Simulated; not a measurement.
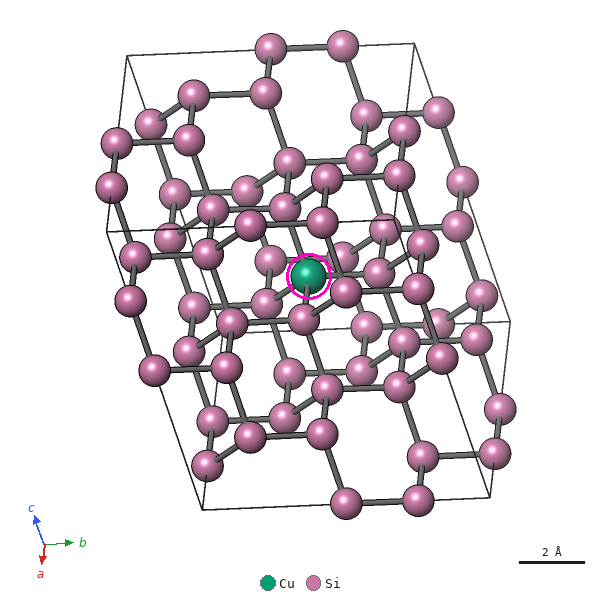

Ball-and-stick drawing of the structure, looking from a general direction. The box is the supercell; atoms on or close to its faces, edges and corners are drawn wherever they repeat. The host is Si, in a cell of 32 sites, and the cell is neutral. A ring marks the defect's site.

Identify the point defect.

Answer. Copper on a silicon site (a substitutional impurity). It is bonded to four Si in a tetrahedral arrangement at about 2.3 Å.

Run with an electronic-structure code, DFT PBEsol, scalar-relativistic, plane waves, PAW and these settings: 420 eV cutoff, k-points on a 3×3×3 grid, Gaussian smearing of 0.02 eV, collinear spins.

Does the calculation give a net moment?

Answer. Yes, 1.7 μB in the cell.

The atoms were relaxed in the host's cell with the program, DFT PBEsol, scalar-relativistic, plane waves, PAW.

Cost: the PBEsol relaxation behind this (32 atoms in its input) took 6.4 min of wall time on 4 threads of Intel Xeon Platinum 8259CL (Skylake/Cascade Lake), with a peak memory of 2.7 GiB. The machine was shared, so the time is rough. The program was a development build.
